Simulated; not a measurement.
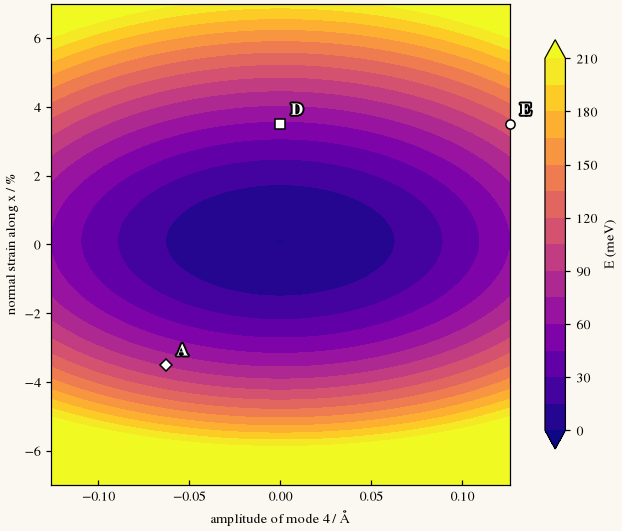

FeCo₃ (P4/mmm, No. 123; 4 atoms in the cell). 
- The energy is mapped over a normal mode and a strain (zone-centre modes of the 4-atom cell of this scan) (x along [1 0 0], y along [0 1 0], z along [0 0 1] of the conventional cell).
- The first coordinate is: amplitude of mode 4 (155 cm⁻¹), largest displacement in the unstrained cell; the second: normal strain along x.
- Nothing is relaxed (the pattern is fixed in fractional coordinates).
- Grid: 5 × 5 points; 15 points were computed and 10 follow by symmetry.
- Points are written as (first, second).
- All energies are given in meV per cell relative to the lowest grid point.
- The electronic state followed may not be the lowest one.
- Theory: DFT PBEsol, scalar-relativistic, plane waves, PAW. Settings: cutoff 520 eV, k-mesh 16×16×6 in the order of the run's cell vectors, gaussian smearing 0.15 eV, spin-polarised.

Drawn: filled contours, one colour for all values above the top of the scale, lettered points. Between grid points the surface is interpolated.

Q: Is E the lowest point of the computed grid?

A: No. E lies 115 meV above the lowest grid point, which is at (0.000 Å, 0.0 %).

Q: Rank the lettered points by energy, lowest first.

A: D (58 meV), A (87 meV), E (115 meV).

PAW datasets: the set soft_1.

The run behind this (4 atoms in its input) took 25 min on 4 threads of Arm Neoverse V2. Command: `dft run input.yaml --threads 4 --pin off --max-ram 8192MiB --backend cpu --events-out ev --progress --plain --runs-dir out`. The host was shared, so the time is rough. The program was a development build.
